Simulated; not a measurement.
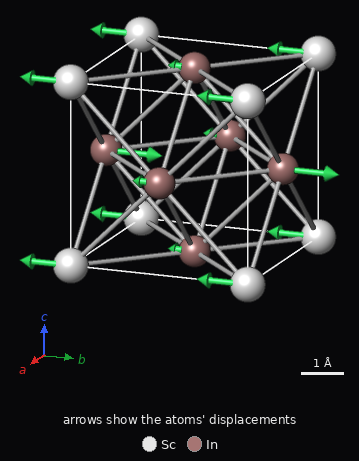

One vibrational mode of a crystal of ScIn₃ at the zone centre. The green arrows are the displacements of the atoms (eigenvector over the root of the mass), of arbitrary overall length and sign. Style: ball-and-stick. Shown: the cell of the calculation, slightly off an axis.

Computed with DFT PBE, scalar-relativistic, plane waves, PAW. Set-up: plane-wave cutoff 420 eV; k-point mesh 10 × 10 × 10; occupations fermi dirac; smearing width 0.15 eV; no spin polarisation.

The frequencies depend somewhat on the k-mesh and the smearing.

Question: What mode is this, and where does it lie in the spectrum?

Answer: This is the T₁u mode (triply degenerate; one member of the set is drawn) at 110 cm⁻¹, optical level 2 of 3, counted from below, infrared-active by symmetry. All motion is along b; the kinetic energy is shared as In 81 %, Sc 19 %. In this calculation the crystal has no gap, so free carriers would screen its infrared response.

Timing: the PBE phonon run behind this took 21 min of wall time on one thread of Intel Xeon at 2.7 GHz, with a peak memory of 1.7 GiB. The host was shared, so the time is rough. The program was a development build.
